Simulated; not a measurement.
## TiO2: a changed input and its effect

System: TiO2 (P1, 9 atoms in the cell).
Method of run 1: DFT PBE, scalar-relativistic, plane waves, PAW, no spin polarisation.

The structure derives from a Materials Project entry. Text and figures count atoms from 1; the logs count them from 0 in places.

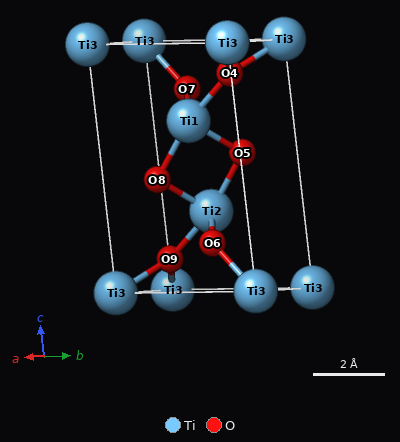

The structure as given in the input (ball-and-stick view of the cell of the calculation, seen at an oblique angle; atoms are numbered from 1 in the order of the input). Near neighbours in the crystal (not all of them lie inside the picture): Ti has 6 O at 1.95 to 1.98 Å; O has 3 Ti at 1.95 to 1.98 Å.

**The input, run 1**
```yaml
crystal:
  lattice:
    - [2.9682645463, 0.0, 0.0]
    - [0.0002080834, 4.7076067549, 0.0]
    - [1.4835696211, 0.242353462, 7.0834647979]
  atoms:
    - { symbol: Ti, position: [0.66170814, 0.52047436, 0.68449636] }
    - { symbol: Ti, position: [0.34464021, 0.48025965, 0.31695987] }
    - { symbol: Ti, position: [0.00337187, 0.00038881, 0.00070319] }
    - { symbol: O, position: [0.56802567, 0.81530006, 0.87282718] }
    - { symbol: O, position: [0.22940715, 0.70300728, 0.54951473] }
    - { symbol: O, position: [0.90649721, 0.69183699, 0.19517157] }
    - { symbol: O, position: [0.10123624, 0.30895342, 0.80624322] }
    - { symbol: O, position: [0.77792634, 0.29772875, 0.45187807] }
    - { symbol: O, position: [0.44003816, 0.18543769, 0.1285388] }
basis:
  ecutwfc: 500
  fft_grid_basis: typed
kpoints:
  mp_grid: { grid: [10, 6, 10] }
hamiltonian:
  xc: pbe
scf:
  occupations: { method: gaussian, width: 0.05 }
output:
  forces: true
  stress: true
  eigenvalues: true
  bader: true
  write_density: true
  volumetric_format: npy
  elf: true
```

Command:
```bash
dft run input.yaml --threads 2 --pin off --max-ram 4096MiB --backend cpu --events-out ev --progress --plain --runs-dir out
```

Hardware: 2 threads of Intel Xeon (Granite Rapids), 32 GiB of memory available, shared host.

**Output, shortened to warnings, some set-up lines, iterations and results (run 1)**
```
Basis set: ecut = 500 eV, 2535 PW (Γ), exchange–correlation on 48×72×108 points (8 copies of the dense FFT grid, shifted against one another)
Symmetry: 1 space group operations
k-points: 304 of 600 (time reversal used)
Initial density: superposition of atomic densities (neutral atoms: chi_scale 0, normalization atom), corrected by the library's trained network
[...]
SCF iter   1: F=—  HF=-10915.780137 eV  |F-HF|=—  |Δ(HF+E_count)|=         —  Δρ=3.47e-3  dr2=8.25e-3  ethr=1.77e-3  ⟨swp⟩=5.2  Hψ=53806  notcnv=0
SCF iter   2: F=—  HF=-10915.780924 eV  |F-HF|=—  |Δ(HF+E_count)|=   7.88e-4  Δρ=1.89e-3  dr2=1.51e-3  ethr=1.15e-5  ⟨swp⟩=2.3  Hψ=21274  notcnv=0
SCF iter   3: F=—  HF=-10915.781391 eV  |F-HF|=—  |Δ(HF+E_count)|=   4.67e-4  Δρ=9.29e-4  dr2=6.29e-4  ethr=2.10e-6  ⟨swp⟩=2.0  Hψ=18867  notcnv=0
SCF iter   4: F=—  HF=-10915.781542 eV  |F-HF|=—  |Δ(HF+E_count)|=   1.51e-4  Δρ=2.75e-4  dr2=9.24e-5  ethr=8.73e-7  ⟨swp⟩=2.0  Hψ=18397  notcnv=0
SCF iter   5: F=—  HF=-10915.781460 eV  |F-HF|=—  |Δ(HF+E_count)|=   8.24e-5  Δρ=1.26e-4  dr2=1.49e-5  ethr=1.28e-7  ⟨swp⟩=2.0  Hψ=18688  notcnv=0
SCF iter   6: F=—  HF=-10915.781463 eV  |F-HF|=—  |Δ(HF+E_count)|=   3.60e-6  Δρ=6.26e-5  dr2=4.63e-6  ethr=2.08e-8  ⟨swp⟩=2.0  Hψ=19619  notcnv=0
SCF iter   7: F=—  HF=-10915.781464 eV  |F-HF|=—  |Δ(HF+E_count)|=   5.50e-7  Δρ=2.24e-5  dr2=6.04e-7  ethr=6.43e-9  ⟨swp⟩=2.0  Hψ=18955  notcnv=0
SCF iter   8: F=—  HF=-10915.781464 eV  |F-HF|=—  |Δ(HF+E_count)|=   2.21e-7  Δρ=1.59e-5  dr2=2.62e-7  ethr=8.39e-10  ⟨swp⟩=2.0  Hψ=20259  notcnv=0
SCF iter   9: F=-10915.781464 eV  HF=-10915.781464 eV  |F-HF|=3.45e-9  |Δ(HF+E_count)|=   1.31e-8  Δρ=4.97e-6  dr2=2.52e-8  ethr=1.39e-10  ⟨swp⟩=6.8  Hψ=57474  notcnv=0
SCF 1 converged in 9 iterations: F = -10915.781464 eV  dr2 = 2.52e-8
SCF converged after 9 iterations
Free energy (F): -10915.781464 eV
Harris-Foulkes:  -10915.781464 eV  (|F-HF|=3.45e-9)
Internal energy: -10915.781464 eV  (E = F + TS)
E sigma→0 (E₀):  -10915.781464 eV
Fermi energy:    9.085210 eV
--- Per-component energies (eV) ---
  E_band       = -651.447804
  E_kinetic    = 1869.098112
  E_local      = -5211.218215  (includes V_loc(G=0)·N_el)
  E_nonlocal   = 295.731191
  E_hartree    = 2022.234754
  E_xc         = -738.911205
  E_vxc        = -935.778940  (∫ρ·V_xc dr)
  E_paw        = -4083.074836  (= ΣΔE_a)
  E_vpaw       = -713.750368  (= ΣTr[D̂ρ^β])
  E_aug_tail   = 0.006827  (compensation charges beyond the density's cutoff)
  E_ewald      = -5069.648093
  E_smearing   = -0.000000  (= −TS)
  E_closure    = -0.000000  (closes the sum)
  Σ components = -10915.781464   (vs F -10915.781464, Δ=0.00e0)
--- Forces (eV/Å), atoms counted from 1 ---
  atom   1  Ti     0.00109582    -0.01699242    -0.09742722
  atom   2  Ti     0.00367013     0.02036314     0.09361170
  atom   3  Ti     0.00019321    -0.00186994     0.00210340
  atom   4  O     -0.00485200     0.00910958    -0.02822292
  atom   5  O     -0.00389591     0.11707349    -0.01195825
  atom   6  O     -0.00013471     0.04030638     0.00873276
  atom   7  O     -0.00242212    -0.04196141    -0.00919426
  atom   8  O      0.00753223    -0.11810589     0.01325352
  atom   9  O     -0.00118647    -0.00792301     0.02910145
  max |Σ_I F_I| component: 1.78e-7 eV/Å
--- Stress (GPa, compression-positive) ---
        3.278342      -0.017294       0.007835
       -0.017294       4.056356      -0.114994
        0.007835      -0.114994       3.658322
  P = ⅓ Tr σ = 3.6643 GPa (36.643 kbar)
--- Bader charges: 9 sites ---
  site symbol  charge [e]  shift [e]
     0     Ti      2.2546     0.0038
     1     Ti      2.2546     0.0038
     2     Ti      2.2863     0.0038
     3      O     -1.1477     0.0019
     4      O     -1.0965     0.0020
     5      O     -1.1535     0.0018
     6      O     -1.1535     0.0018
     7      O     -1.0966     0.0020
     8      O     -1.1477     0.0019
  estimated error of the sums over rays = 5.6e-4 e
```

Run 2 used a changed input.

**The two runs side by side**

```tsv
quantity	run 1	run 2
outcome	converged	converged
free energy per atom (eV)	−1212.8646	−1215.3952
gap on the mesh (eV)	2.26	2.61
pressure (GPa)	3.66	−1.19
largest force (eV/Å)	0.119	0.144
SCF iterations	9	9
irreducible k-points	304	304
plane waves at Γ	2535	2535
wall time (shared host)	82 s	97 s
```

What was changed in the input?

The change (lines with − go, lines with + come):
```diff
-  xc: pbe
+  xc: r2scan
-  elf: true
```

The total energies belong to different methods, so their difference says nothing on which is more stable or more accurate. The gap on the mesh goes from 2.26 to 2.61 eV. The pressure goes from 3.66 to −1.19 GPa. The largest force goes from 0.119 to 0.144 eV/Å. The functional changes from PBE to r2SCAN. The number of SCF iterations is the same.

**Output, shortened to warnings, some set-up lines, iterations and results (run 2)**
```
Basis set: ecut = 500 eV, 2535 PW (Γ), exchange–correlation on 96×144×216 points (64 copies of the dense FFT grid, shifted against one another)
Symmetry: 1 space group operations
k-points: 304 of 600 (time reversal used)
Initial density: superposition of atomic densities (neutral atoms: chi_scale 0, normalization atom), corrected by the library's trained network
[...]
SCF iter   1: F=—  HF=-10938.518100 eV  |F-HF|=—  |Δ(HF+E_count)|=         —  Δρ=2.67e-2  dr2=8.39e-1  dr2_τ=5.75e-1  ethr=1.77e-3  ⟨swp⟩=5.3  Hψ=53973  notcnv=0
SCF iter   2: F=—  HF=-10938.566552 eV  |F-HF|=—  |Δ(HF+E_count)|=   4.85e-2  Δρ=1.26e-2  dr2=7.84e-2  dr2_τ=4.45e-2  ethr=1.17e-3  ⟨swp⟩=3.3  Hψ=29356  notcnv=0  defer=575
SCF iter   3: F=—  HF=-10938.556952 eV  |F-HF|=—  |Δ(HF+E_count)|=   9.60e-3  Δρ=4.14e-3  dr2=1.08e-2  dr2_τ=8.81e-4  ethr=1.09e-4  ⟨swp⟩=2.0  Hψ=22563  notcnv=0  defer=271
SCF iter   4: F=—  HF=-10938.556648 eV  |F-HF|=—  |Δ(HF+E_count)|=   3.04e-4  Δρ=1.30e-3  dr2=1.09e-3  dr2_τ=2.09e-4  ethr=1.50e-5  ⟨swp⟩=2.0  Hψ=20728  notcnv=0  defer=271
SCF iter   5: F=—  HF=-10938.556705 eV  |F-HF|=—  |Δ(HF+E_count)|=   5.69e-5  Δρ=4.75e-4  dr2=2.29e-4  dr2_τ=3.22e-5  ethr=1.51e-6  ⟨swp⟩=2.0  Hψ=19775  notcnv=0  defer=271
SCF iter   6: F=—  HF=-10938.556688 eV  |F-HF|=—  |Δ(HF+E_count)|=   1.70e-5  Δρ=1.56e-4  dr2=3.85e-5  dr2_τ=2.09e-6  ethr=3.19e-7  ⟨swp⟩=2.0  Hψ=18553  notcnv=0  defer=271
SCF iter   7: F=—  HF=-10938.556689 eV  |F-HF|=—  |Δ(HF+E_count)|=   1.13e-6  Δρ=6.37e-5  dr2=4.86e-6  dr2_τ=3.97e-7  ethr=5.35e-8  ⟨swp⟩=2.0  Hψ=19706  notcnv=0  defer=271
SCF iter   8: F=—  HF=-10938.556689 eV  |F-HF|=—  |Δ(HF+E_count)|=   2.96e-7  Δρ=3.95e-5  dr2=1.66e-6  dr2_τ=1.64e-7  ethr=6.75e-9  ⟨swp⟩=2.0  Hψ=19886  notcnv=0  defer=271
SCF iter   9: F=-10938.556689 eV  HF=-10938.556689 eV  |F-HF|=1.71e-8  |Δ(HF+E_count)|=   1.61e-8  Δρ=7.92e-6  dr2=8.18e-8  dr2_τ=7.71e-9  ethr=1.39e-10  ⟨swp⟩=7.0  Hψ=56475  …
SCF 1 converged in 9 iterations: F = -10938.556689 eV  dr2 = 8.18e-8
SCF converged after 9 iterations
Free energy (F): -10938.556689 eV
Harris-Foulkes:  -10938.556689 eV  (|F-HF|=1.71e-8)
Internal energy: -10938.556689 eV  (E = F + TS)
E sigma→0 (E₀):  -10938.556689 eV
Fermi energy:    8.905418 eV
--- Per-component energies (eV) ---
  E_band       = -727.148586
  E_kinetic    = 1875.595542
  E_local      = -5200.316361  (includes V_loc(G=0)·N_el)
  E_nonlocal   = 287.906229
  E_hartree    = 2013.704394
  E_xc         = -724.037396
  E_vxc        = -1039.818166  (∫ρ·V_xc dr)
  E_paw        = -4120.815772  (= ΣΔE_a)
  E_vpaw       = -746.666353  (= ΣTr[D̂ρ^β])
  E_aug_tail   = 0.006785  (compensation charges beyond the density's cutoff)
  E_vtau       = 68.735274  (kinetic-family band-sum trace: ∫τ·v_τ [+ j·A + Jᵃ·Aᵃ] dr)
  E_ewald      = -5069.648093
  E_core_change = -0.952017  (= ΣΔE_core)
  E_smearing   = -0.000000  (= −TS)
  E_closure    = -0.000000  (closes the sum)
  Σ components = -10938.556689   (vs F -10938.556689, Δ=0.00e0)
--- Forces (eV/Å), atoms counted from 1 ---
  atom   1  Ti     0.00095300     0.00690047    -0.08625639
  atom   2  Ti     0.00414448    -0.00328998     0.08237305
  atom   3  Ti     0.00050856    -0.00196999     0.00221473
  atom   4  O     -0.00513529     0.03137342     0.02559821
  atom   5  O     -0.00429798    -0.14224166     0.02077424
  atom   6  O     -0.00004602    -0.01255571     0.02913681
  atom   7  O     -0.00270860     0.01085199    -0.02965751
  atom   8  O      0.00820047     0.14113904    -0.01942443
  atom   9  O     -0.00163575    -0.03023463    -0.02475597
  max |Σ_I F_I| component: 2.70e-5 eV/Å
--- Stress (GPa, compression-positive) ---
       -1.471541      -0.018431       0.007445
       -0.018431      -0.884997      -0.092443
        0.007445      -0.092448      -1.213835
  P = ⅓ Tr σ = -1.1901 GPa (-11.901 kbar)
--- Bader charges: 9 sites ---
  site symbol  charge [e]  shift [e]
     0     Ti      2.3522     0.0034
     1     Ti      2.3522     0.0034
     2     Ti      2.3852     0.0034
     3      O     -1.1971     0.0017
     4      O     -1.1444     0.0018
     5      O     -1.2034     0.0016
     6      O     -1.2034     0.0016
     7      O     -1.1444     0.0018
     8      O     -1.1970     0.0017
  estimated error of the sums over rays = 5.8e-4 e
```
